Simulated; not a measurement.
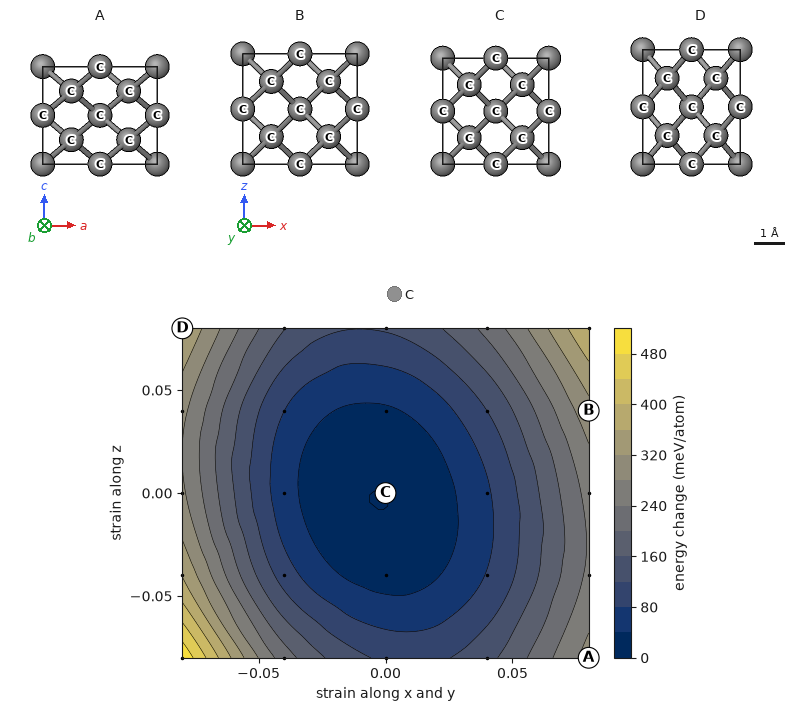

Solid C (Fd-3m): the cell is strained equally along x and y and separately along z, with the atoms kept at their fractional coordinates. x, y and z are the Cartesian axes of the input. The map is interpolated between the computed points (dots). The lettered frames are marked on it. The picture is a ball-and-stick view of the conventional cell (4 times the calculation's cell), seen along the b axis. Lengths and directions refer to the drawn axes.

Method: DFT PBEsol, scalar-relativistic, plane waves, PAW. Set-up: plane-wave cutoff 420 eV; k-point mesh 12 × 12 × 12; occupations gaussian; smearing width 0.05 eV; no spin polarisation. Energies (free energies at the smearing named) are counted from the cell as listed in its source, which wasn't relaxed.

Q: Where is the lowest point of the map, and what else does it tell?

A: In pairs of (strain along x and y; strain along z): the lowest computed point lies at (0.000, 0.000) (0 meV/atom), the highest at (−0.080, −0.080) (512 meV/atom). The valley is tilted: raising the in-plane strain is made harder by raising the strain along z. Over the ranges scanned the energy rises more along the first axis, the in-plane strain. The pressure runs from −69.0 GPa at (0.080, 0.080) to 165.4 GPa at (−0.080, −0.080). The frames lie at A (0.080, −0.080): 295 meV/atom, B (0.080, 0.040): 306 meV/atom, C (0.000, 0.000): 0 meV/atom, D (−0.080, 0.080): 361 meV/atom.

Time and hardware: 25 of the runs behind this (PBEsol single point; inputs of 2 atoms) took 0.34 to 0.77 s of wall time each (median 0.63 s), on one thread (processor not recorded). The program was a development build.
